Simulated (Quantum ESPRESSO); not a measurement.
# Run report: SnO, band-structure run (part 2 of 2)

The same run, continued: SnO (P4/nmm, 4 atoms in the cell); Kohn-Sham DFT of a periodic cell, r2SCAN, SG15 PBE 1.2, no spin polarisation (Quantum ESPRESSO 7.5); cutoff 1197.3 eV, 5×5×4 k-mesh, fermi-dirac of 0.05 eV. The structure derives from a Materials Project entry.

Geometry of the input (Å; fractional positions):
```
3.8137  0.0000  0.0000
0.0000  3.8137  0.0000
0.0000  0.0000  4.8869
Sn 0.5000  0.0000  0.7646
Sn 0.0000  0.5000  0.2354
O  0.0000  0.0000  0.0000
O  0.5000  0.5000  0.0000
```

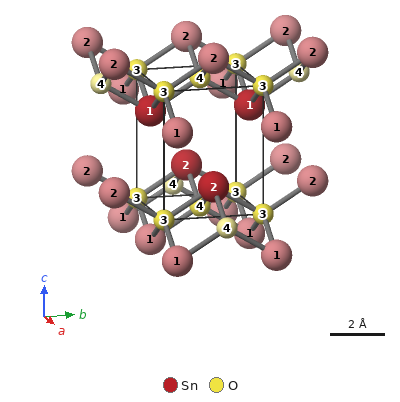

*The structure as given in the input (ball-and-stick view of the cell of the calculation, seen slightly off an axis; neighbours outside the cell are drawn fainter; atoms are numbered from 1 in the order of the input). An atom can appear more than once, as a periodic image.*

**Log, continued**
```
          k = 0.0000 0.2220 0.2166 (  6677 PWs)   bands (ev):

   -11.1502 -10.8154 -10.4080 -10.4009 -10.3947 -10.3658 -10.3407 -10.3227
   -10.2907 -10.2865  -9.7484  -7.7328   2.1979   4.4584   4.9312   5.2959
     7.0076   7.3806   7.6848  10.1762  13.3596  13.8836  15.2233  16.7600
    17.1217  18.3430  19.2186  21.3602

          k = 0.0000 0.2220-0.4331 (  6668 PWs)   bands (ev):

   -11.1458 -10.8265 -10.4061 -10.3996 -10.3818 -10.3770 -10.3251 -10.3100
   -10.3047 -10.2975  -9.7372  -7.7304   1.7820   4.6463   4.9802   5.5764
     7.0744   7.3739   8.7684   9.0183  12.7224  13.7007  14.6836  16.6868
    18.1996  19.0054  19.9323  21.5890

          k = 0.0000 0.2220-0.2166 (  6677 PWs)   bands (ev):

   -11.1502 -10.8154 -10.4080 -10.4009 -10.3947 -10.3658 -10.3407 -10.3227
   -10.2907 -10.2865  -9.7484  -7.7328   2.1979   4.4584   4.9312   5.2959
     7.0076   7.3806   7.6848  10.1762  13.3596  13.8836  15.2233  16.7600
    17.1217  18.3430  19.2186  21.3602

          k = 0.0000 0.4440 0.0000 (  6690 PWs)   bands (ev):

   -11.1161 -11.0136 -10.3892 -10.3868 -10.3785 -10.3728 -10.3233 -10.3113
   -10.3080 -10.2869  -9.0319  -8.2711   2.9484   3.5400   5.4657   5.5971
     6.3275   6.5464   7.5360   9.0661  14.0851  14.6040  16.7054  16.8860
    17.3356  17.3711  19.4162  21.1633

          k = 0.0000 0.4440 0.2166 (  6695 PWs)   bands (ev):

   -11.1199 -11.0246 -10.4077 -10.3909 -10.3802 -10.3727 -10.3093 -10.3041
   -10.2916 -10.2863  -9.0189  -8.2628   2.7026   3.6577   5.2071   5.6252
     6.1726   6.5536   8.1762   9.2392  13.5892  14.4671  16.2737  16.9027
    17.5943  17.6962  20.1576  21.5897

          k = 0.0000 0.4440-0.4331 (  6698 PWs)   bands (ev):

   -11.1237 -11.0353 -10.4157 -10.4078 -10.3740 -10.3728 -10.2936 -10.2909
   -10.2891 -10.2854  -9.0058  -8.2546   2.4983   3.7642   4.9853   5.6539
     6.0450   6.5606   8.9746   9.1958  13.0879  14.3389  15.9031  17.4872
    17.6170  17.9679  20.3116  21.3934

          k = 0.0000 0.4440-0.2166 (  6695 PWs)   bands (ev):

   -11.1199 -11.0246 -10.4077 -10.3909 -10.3802 -10.3727 -10.3093 -10.3041
   -10.2916 -10.2863  -9.0189  -8.2628   2.7026   3.6577   5.2071   5.6252
     6.1726   6.5536   8.1762   9.2392  13.5892  14.4671  16.2737  16.9027
    17.5943  17.6962  20.1576  21.5897

          k = 0.2220 0.0000 0.0000 (  6699 PWs)   bands (ev):

   -11.1546 -10.8034 -10.4098 -10.4091 -10.3945 -10.3714 -10.3499 -10.3155
   -10.2858 -10.2834  -9.7591  -7.7352   2.9014   4.0237   4.8297   4.8836
     6.9328   7.3863   7.4551  10.6111  14.2289  14.2857  16.1619  16.2763
    16.4254  17.1455  18.6670  21.3613

          k = 0.2220 0.0000 0.2166 (  6677 PWs)   bands (ev):

   -11.1502 -10.8154 -10.4080 -10.4009 -10.3947 -10.3658 -10.3407 -10.3227
   -10.2907 -10.2865  -9.7484  -7.7328   2.1979   4.4584   4.9312   5.2959
     7.0076   7.3806   7.6848  10.1762  13.3596  13.8836  15.2233  16.7600
    17.1217  18.3430  19.2186  21.3602

          k = 0.2220 0.0000-0.4331 (  6668 PWs)   bands (ev):

   -11.1458 -10.8265 -10.4061 -10.3996 -10.3818 -10.3770 -10.3251 -10.3100
   -10.3047 -10.2975  -9.7372  -7.7304   1.7820   4.6463   4.9802   5.5764
     7.0744   7.3739   8.7684   9.0183  12.7224  13.7007  14.6836  16.6868
    18.1996  19.0054  19.9323  21.5890

          k = 0.2220 0.0000-0.2166 (  6677 PWs)   bands (ev):

   -11.1502 -10.8154 -10.4080 -10.4009 -10.3947 -10.3658 -10.3407 -10.3227
   -10.2907 -10.2865  -9.7484  -7.7328   2.1979   4.4584   4.9312   5.2959
     7.0076   7.3806   7.6848  10.1762  13.3596  13.8836  15.2233  16.7600
    17.1217  18.3430  19.2186  21.3602

          k = 0.2220 0.2220 0.0000 (  6689 PWs)   bands (ev):

   -11.1498 -10.9064 -10.4183 -10.3916 -10.3819 -10.3720 -10.3377 -10.3155
   -10.2844 -10.2698  -9.4929  -7.8583   2.5835   3.7621   4.7113   5.6854
     6.6971   6.7080   8.0451  10.4098  13.8877  14.6595  15.2311  15.4574
    17.0928  17.6404  20.0402  20.6603

          k = 0.2220 0.2220 0.2166 (  6681 PWs)   bands (ev):

   -11.1463 -10.9141 -10.4087 -10.3947 -10.3907 -10.3636 -10.3265 -10.3150
   -10.2878 -10.2876  -9.4736  -7.8527   2.2072   3.9323   4.6826   5.7420
     6.5975   7.4610   8.0475   9.9439  13.5474  14.0051  14.4955  16.7881
    17.6985  17.9501  20.0414  21.3272

          k = 0.2220 0.2220-0.4331 (  6682 PWs)   bands (ev):

   -11.1428 -10.9216 -10.4053 -10.4013 -10.3776 -10.3604 -10.3216 -10.3121
   -10.3008 -10.2992  -9.4542  -7.8471   1.9118   4.1352   4.5809   5.8131
     6.4749   8.0500   8.8035   8.9434  12.6909  14.1013  14.3923  17.6271
    17.7066  17.8352  21.4909  21.8683

          k = 0.2220 0.2220-0.2166 (  6681 PWs)   bands (ev):

   -11.1463 -10.9141 -10.4087 -10.3947 -10.3907 -10.3636 -10.3265 -10.3150
   -10.2878 -10.2876  -9.4736  -7.8527   2.2072   3.9323   4.6826   5.7420
     6.5975   7.4610   8.0475   9.9439  13.5474  14.0051  14.4955  16.7881
    17.6985  17.9501  20.0414  21.3272

          k = 0.2220 0.4440 0.0000 (  6674 PWs)   bands (ev):

   -11.1291 -11.0540 -10.3952 -10.3807 -10.3757 -10.3733 -10.3059 -10.2989
   -10.2829 -10.2793  -8.8930  -8.2640   2.3876   2.9248   5.2298   6.0254
     6.6716   7.1319   7.9708   9.1587  13.3050  13.8484  15.8934  16.3418
    17.9282  18.0579  19.3506  19.7778

          k = 0.2220 0.4440 0.2166 (  6678 PWs)   bands (ev):

   -11.1285 -11.0575 -10.3989 -10.3905 -10.3725 -10.3648 -10.3071 -10.3034
   -10.2842 -10.2809  -8.8720  -8.2503   2.3244   3.0189   4.7853   5.7615
     6.7546   7.5654   8.2303   9.1112  13.3847  13.8303  15.3988  16.4353
    17.6769  18.4750  19.8709  20.4971

          k = 0.2220 0.4440-0.4331 (  6686 PWs)   bands (ev):

   -11.1279 -11.0609 -10.4048 -10.3961 -10.3668 -10.3633 -10.3031 -10.3027
   -10.2883 -10.2871  -8.8511  -8.2366   2.2576   3.1310   4.4615   5.5544
     6.8022   7.6913   8.8347   8.8489  13.3450  14.5826  14.6668  16.1992
    17.3509  18.2871  21.5656  21.8774

          k = 0.2220 0.4440-0.2166 (  6678 PWs)   bands (ev):

   -11.1285 -11.0575 -10.3989 -10.3905 -10.3725 -10.3648 -10.3071 -10.3034
   -10.2842 -10.2809  -8.8720  -8.2503   2.3244   3.0189   4.7853   5.7615
     6.7546   7.5654   8.2303   9.1112  13.3847  13.8303  15.3988  16.4353
    17.6769  18.4750  19.8709  20.4971

          k = 0.2220-0.4440 0.0000 (  6674 PWs)   bands (ev):

   -11.1291 -11.0540 -10.3952 -10.3807 -10.3757 -10.3733 -10.3059 -10.2989
   -10.2829 -10.2793  -8.8930  -8.2640   2.3876   2.9248   5.2298   6.0254
     6.6716   7.1319   7.9708   9.1587  13.3050  13.8484  15.8934  16.3418
    17.9282  18.0579  19.3506  19.7778

          k = 0.2220-0.4440 0.2166 (  6678 PWs)   bands (ev):

   -11.1285 -11.0575 -10.3989 -10.3905 -10.3725 -10.3648 -10.3071 -10.3034
   -10.2842 -10.2809  -8.8720  -8.2503   2.3244   3.0189   4.7853   5.7615
     6.7546   7.5654   8.2303   9.1112  13.3847  13.8303  15.3988  16.4353
    17.6769  18.4750  19.8709  20.4971

          k = 0.2220-0.4440-0.4331 (  6686 PWs)   bands (ev):

   -11.1279 -11.0609 -10.4048 -10.3961 -10.3668 -10.3633 -10.3031 -10.3027
   -10.2883 -10.2871  -8.8511  -8.2366   2.2576   3.1310   4.4615   5.5544
     6.8022   7.6913   8.8347   8.8489  13.3450  14.5826  14.6668  16.1992
    17.3509  18.2871  21.5656  21.8775

          k = 0.2220-0.4440-0.2166 (  6678 PWs)   bands (ev):

   -11.1285 -11.0575 -10.3989 -10.3905 -10.3725 -10.3648 -10.3071 -10.3034
   -10.2842 -10.2809  -8.8720  -8.2503   2.3244   3.0189   4.7853   5.7615
     6.7546   7.5654   8.2303   9.1112  13.3847  13.8303  15.3988  16.4353
    17.6769  18.4750  19.8709  20.4971

          k = 0.2220-0.2220 0.0000 (  6689 PWs)   bands (ev):

   -11.1498 -10.9064 -10.4183 -10.3916 -10.3819 -10.3720 -10.3377 -10.3155
   -10.2844 -10.2698  -9.4929  -7.8583   2.5835   3.7621   4.7113   5.6854
     6.6971   6.7080   8.0451  10.4098  13.8877  14.6595  15.2311  15.4574
    17.0928  17.6404  20.0402  20.6603

          k = 0.2220-0.2220 0.2166 (  6681 PWs)   bands (ev):

   -11.1463 -10.9141 -10.4087 -10.3947 -10.3907 -10.3636 -10.3265 -10.3150
   -10.2878 -10.2876  -9.4736  -7.8527   2.2072   3.9323   4.6826   5.7420
     6.5975   7.4610   8.0475   9.9439  13.5474  14.0051  14.4955  16.7881
    17.6985  17.9501  20.0414  21.3271

          k = 0.2220-0.2220-0.4331 (  6682 PWs)   bands (ev):

   -11.1428 -10.9216 -10.4053 -10.4013 -10.3776 -10.3604 -10.3216 -10.3121
   -10.3008 -10.2992  -9.4542  -7.8471   1.9118   4.1352   4.5809   5.8131
     6.4749   8.0500   8.8035   8.9434  12.6909  14.1013  14.3923  17.6271
    17.7066  17.8352  21.4909  21.8683

          k = 0.2220-0.2220-0.2166 (  6681 PWs)   bands (ev):

   -11.1463 -10.9141 -10.4087 -10.3947 -10.3907 -10.3636 -10.3265 -10.3150
   -10.2878 -10.2876  -9.4736  -7.8527   2.2072   3.9323   4.6826   5.7420
     6.5975   7.4610   8.0475   9.9439  13.5474  14.0051  14.4955  16.7881
    17.6985  17.9501  20.0414  21.3271

          k = 0.4440 0.0000 0.0000 (  6690 PWs)   bands (ev):

   -11.1161 -11.0136 -10.3892 -10.3868 -10.3785 -10.3728 -10.3233 -10.3113
   -10.3080 -10.2869  -9.0319  -8.2711   2.9484   3.5400   5.4657   5.5971
     6.3275   6.5464   7.5360   9.0661  14.0851  14.6040  16.7054  16.8860
    17.3356  17.3711  19.4162  21.1633

          k = 0.4440 0.0000 0.2166 (  6695 PWs)   bands (ev):

   -11.1199 -11.0246 -10.4077 -10.3909 -10.3802 -10.3727 -10.3093 -10.3041
   -10.2916 -10.2863  -9.0189  -8.2628   2.7026   3.6577   5.2071   5.6252
     6.1726   6.5536   8.1762   9.2392  13.5892  14.4671  16.2737  16.9027
    17.5943  17.6962  20.1576  21.5897

          k = 0.4440 0.0000-0.4331 (  6698 PWs)   bands (ev):

   -11.1237 -11.0353 -10.4157 -10.4078 -10.3740 -10.3728 -10.2936 -10.2909
   -10.2891 -10.2854  -9.0058  -8.2546   2.4983   3.7642   4.9853   5.6539
     6.0450   6.5606   8.9746   9.1958  13.0879  14.3389  15.9031  17.4872
    17.6170  17.9679  20.3116  21.3934

          k = 0.4440 0.0000-0.2166 (  6695 PWs)   bands (ev):

   -11.1199 -11.0246 -10.4077 -10.3909 -10.3802 -10.3727 -10.3093 -10.3041
   -10.2916 -10.2863  -9.0189  -8.2628   2.7026   3.6577   5.2071   5.6252
     6.1726   6.5536   8.1762   9.2392  13.5892  14.4671  16.2737  16.9027
    17.5943  17.6962  20.1576  21.5897

          k = 0.4440 0.2220 0.0000 (  6674 PWs)   bands (ev):

   -11.1291 -11.0540 -10.3952 -10.3807 -10.3757 -10.3733 -10.3059 -10.2989
   -10.2829 -10.2793  -8.8930  -8.2640   2.3876   2.9248   5.2298   6.0254
     6.6716   7.1319   7.9708   9.1587  13.3050  13.8484  15.8934  16.3418
    17.9282  18.0579  19.3506  19.7778

          k = 0.4440 0.2220 0.2166 (  6678 PWs)   bands (ev):

   -11.1285 -11.0575 -10.3989 -10.3905 -10.3725 -10.3648 -10.3071 -10.3034
   -10.2842 -10.2809  -8.8720  -8.2503   2.3244   3.0189   4.7853   5.7615
     6.7546   7.5654   8.2303   9.1112  13.3847  13.8303  15.3988  16.4353
    17.6769  18.4750  19.8709  20.4971

          k = 0.4440 0.2220-0.4331 (  6686 PWs)   bands (ev):

   -11.1279 -11.0609 -10.4048 -10.3961 -10.3668 -10.3633 -10.3031 -10.3027
   -10.2883 -10.2871  -8.8511  -8.2366   2.2576   3.1310   4.4615   5.5544
     6.8022   7.6913   8.8347   8.8489  13.3450  14.5826  14.6668  16.1992
    17.3509  18.2871  21.5656  21.8775

          k = 0.4440 0.2220-0.2166 (  6678 PWs)   bands (ev):

   -11.1285 -11.0575 -10.3989 -10.3905 -10.3725 -10.3648 -10.3071 -10.3034
   -10.2842 -10.2809  -8.8720  -8.2503   2.3244   3.0189   4.7853   5.7615
     6.7546   7.5654   8.2303   9.1112  13.3847  13.8303  15.3988  16.4353
    17.6769  18.4750  19.8709  20.4971

          k = 0.4440 0.4440 0.0000 (  6690 PWs)   bands (ev):

   -11.1490 -11.1248 -10.3900 -10.3886 -10.3619 -10.3506 -10.2812 -10.2755
   -10.2709 -10.2590  -8.5832  -8.3334   1.7696   1.9930   5.5118   5.8518
     7.8810   8.0893   8.3704   9.0828  11.8104  12.2521  15.7768  16.1050
    18.4265  18.8828  18.9920  19.2573

          k = 0.4440 0.4440 0.2166 (  6690 PWs)   bands (ev):

   -11.1423 -11.1190 -10.3873 -10.3831 -10.3591 -10.3508 -10.2938 -10.2846
   -10.2834 -10.2768  -8.5550  -8.3097   1.8022   2.0565   5.1522   5.6401
     7.9247   8.2618   8.3705   8.7070  12.5602  12.6708  15.7538  16.5213
    17.1956  18.0055  19.8425  20.1074

          k = 0.4440 0.4440-0.4331 (  6700 PWs)   bands (ev):

   -11.1354 -11.1131 -10.3876 -10.3767 -10.3541 -10.3507 -10.3102 -10.3082
   -10.2863 -10.2859  -8.5273  -8.2864   1.8352   2.1250   4.8598   5.4545
     7.9556   8.2521   8.3706   8.4182  13.7745  14.0997  14.3599  15.6632
    16.7767  17.7918  21.3823  21.5295

          k = 0.4440 0.4440-0.2166 (  6690 PWs)   bands (ev):

   -11.1423 -11.1190 -10.3873 -10.3831 -10.3591 -10.3508 -10.2938 -10.2846
   -10.2834 -10.2768  -8.5550  -8.3097   1.8022   2.0565   5.1522   5.6401
     7.9247   8.2618   8.3705   8.7070  12.5602  12.6708  15.7538  16.5213
    17.1956  18.0055  19.8425  20.1074

          k = 0.4440-0.4440 0.0000 (  6690 PWs)   bands (ev):

   -11.1490 -11.1248 -10.3900 -10.3886 -10.3619 -10.3506 -10.2812 -10.2755
   -10.2709 -10.2590  -8.5832  -8.3334   1.7696   1.9930   5.5118   5.8518
     7.8810   8.0893   8.3704   9.0828  11.8104  12.2521  15.7768  16.1050
    18.4265  18.8828  18.9920  19.2573

          k = 0.4440-0.4440 0.2166 (  6690 PWs)   bands (ev):

   -11.1423 -11.1190 -10.3873 -10.3831 -10.3591 -10.3508 -10.2938 -10.2846
   -10.2834 -10.2768  -8.5550  -8.3097   1.8022   2.0565   5.1522   5.6401
     7.9247   8.2618   8.3705   8.7070  12.5602  12.6708  15.7538  16.5213
    17.1956  18.0055  19.8425  20.1074

          k = 0.4440-0.4440-0.4331 (  6700 PWs)   bands (ev):

   -11.1354 -11.1131 -10.3876 -10.3767 -10.3541 -10.3507 -10.3102 -10.3082
   -10.2863 -10.2859  -8.5273  -8.2864   1.8352   2.1250   4.8598   5.4545
     7.9556   8.2521   8.3706   8.4182  13.7745  14.0997  14.3599  15.6632
    16.7767  17.7918  21.3823  21.5295

          k = 0.4440-0.4440-0.2166 (  6690 PWs)   bands (ev):

   -11.1423 -11.1190 -10.3873 -10.3831 -10.3591 -10.3508 -10.2938 -10.2846
   -10.2834 -10.2768  -8.5550  -8.3097   1.8022   2.0565   5.1522   5.6401
     7.9247   8.2618   8.3705   8.7070  12.5602  12.6708  15.7538  16.5213
    17.1956  18.0055  19.8425  20.1074

          k = 0.4440-0.2220 0.0000 (  6674 PWs)   bands (ev):

   -11.1291 -11.0540 -10.3952 -10.3807 -10.3757 -10.3733 -10.3059 -10.2989
   -10.2829 -10.2793  -8.8930  -8.2640   2.3876   2.9248   5.2298   6.0254
     6.6716   7.1319   7.9708   9.1587  13.3050  13.8484  15.8934  16.3418
    17.9282  18.0579  19.3506  19.7778

          k = 0.4440-0.2220 0.2166 (  6678 PWs)   bands (ev):

   -11.1285 -11.0575 -10.3989 -10.3905 -10.3725 -10.3648 -10.3071 -10.3034
   -10.2842 -10.2809  -8.8720  -8.2503   2.3244   3.0189   4.7853   5.7615
     6.7546   7.5654   8.2303   9.1112  13.3847  13.8303  15.3988  16.4353
    17.6769  18.4750  19.8709  20.4971

          k = 0.4440-0.2220-0.4331 (  6686 PWs)   bands (ev):

   -11.1279 -11.0609 -10.4048 -10.3961 -10.3668 -10.3633 -10.3031 -10.3027
   -10.2883 -10.2871  -8.8511  -8.2366   2.2576   3.1310   4.4615   5.5544
     6.8022   7.6913   8.8347   8.8489  13.3450  14.5826  14.6668  16.1992
    17.3509  18.2871  21.5656  21.8774

          k = 0.4440-0.2220-0.2166 (  6678 PWs)   bands (ev):

   -11.1285 -11.0575 -10.3989 -10.3905 -10.3725 -10.3648 -10.3071 -10.3034
   -10.2842 -10.2809  -8.8720  -8.2503   2.3244   3.0189   4.7853   5.7615
     6.7546   7.5654   8.2303   9.1112  13.3847  13.8303  15.3988  16.4353
    17.6769  18.4750  19.8709  20.4971

     the Fermi energy is    11.2880 ev

!    total energy              =    -303.82689443 Ry
     estimated scf accuracy    <          2.3E-09 Ry
     smearing contrib. (-TS)   =      -0.00000019 Ry
     internal energy E=F+TS    =    -303.82689424 Ry

     The total energy is F=E-TS. E is the sum of the following terms:
     one-electron contribution =    -102.05389007 Ry
     hartree contribution      =      74.55862665 Ry
     xc contribution           =     -42.21210042 Ry
     ewald contribution        =    -234.11953040 Ry

     convergence has been achieved in  11 iterations

     Forces acting on atoms (cartesian axes, Ry/au):

     atom    1 type  1   force =     0.00000048    0.00000052    0.00977149
     atom    2 type  1   force =     0.00000034   -0.00000082   -0.00977096
     atom    3 type  2   force =    -0.00000202    0.00000074   -0.00000091
     atom    4 type  2   force =     0.00000120   -0.00000045    0.00000038

     Total force =     0.013819     Total SCF correction =     0.000069

     Computing stress (Cartesian axis) and pressure

          total   stress  (Ry/bohr**3)                   (kbar)     P=       -6.46
  -0.00003714  -0.00000000   0.00000000           -5.46       -0.00        0.00
  -0.00000000  -0.00003714   0.00000000           -0.00       -5.46        0.00
   0.00000000   0.00000000  -0.00005754            0.00        0.00       -8.46

=------------------------------------------------------------------------------=
   JOB DONE.
=------------------------------------------------------------------------------=
```

**Key numbers**

```json
{"quantity": "outcome", "value": "converged"}
{"quantity": "space group (tolerance 0.01 Å)", "value": "P4/nmm (129)"}
{"quantity": "electrons treated", "value": "40"}
{"quantity": "free energy", "value": "−4133.7755 eV"}
{"quantity": "Fermi energy", "value": "11.288 eV"}
{"quantity": "gap on the k-point mesh", "value": "0.98 eV"}
{"quantity": "gap on the band path", "value": "0.55 eV"}
{"quantity": "pressure", "value": "−0.65 GPa"}
{"quantity": "largest force (length of the vector)", "value": "0.251 eV/Å"}
{"quantity": "hardware", "value": "2 threads of AMD EPYC (Zen 5), 16 GiB of memory available, shared host"}
{"quantity": "wall time", "value": "2.8 min (CPU time 5.7 min)"}
{"quantity": "peak memory", "value": "0.4 GiB"}
```

**Remarks**

Further notes kept with the run: potentials made for another functional. Points of doubt noted for this run: potentials made for another functional.
